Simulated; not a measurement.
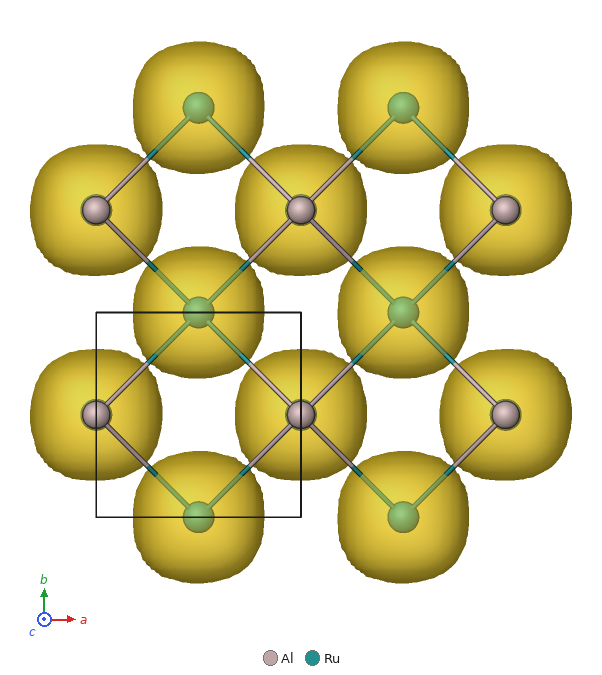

Al2Ru. Isosurface of the valence pseudo-density at 0.6 e/Å³ (yellow), seen along the c axis. Sticks mark near contacts.

Space group P4/nmm; a cell that goes back to a database of computed crystals (as listed there, or changed since), not necessarily the ambient phase; not relaxed (largest force 1.0 eV/Å); computed pressure about −4 GPa in this cell; computed without spin polarisation.

Theory: DFT r2SCAN, scalar-relativistic, plane waves, PAW.

Which contacts does the surface bridge?

Answer. At this value the density breaks into separate islands; it holds about 60 % of the electrons treated as valence (semicore included). It bridges none of the near contacts. It is pinched off along the sampled Al–Ru (2.58 Å), Al–Al (2.69 Å) and Al–Ru (2.88 Å) contacts. On the grid the lowest density along these lines, outside the cores, is 0.27 e/Å³ (Al–Ru, 2.58 Å), 0.23 e/Å³ (Al–Al, 2.69 Å) and 0.27 e/Å³ (Al–Ru, 2.88 Å).

The r2SCAN single point behind this (12 atoms in its input) took 43 s of wall time on 2 threads of virtual AMD Turin (Zen 5), with a peak memory of 1.2 GiB. The host was shared, so the time is rough. The program was a development build.
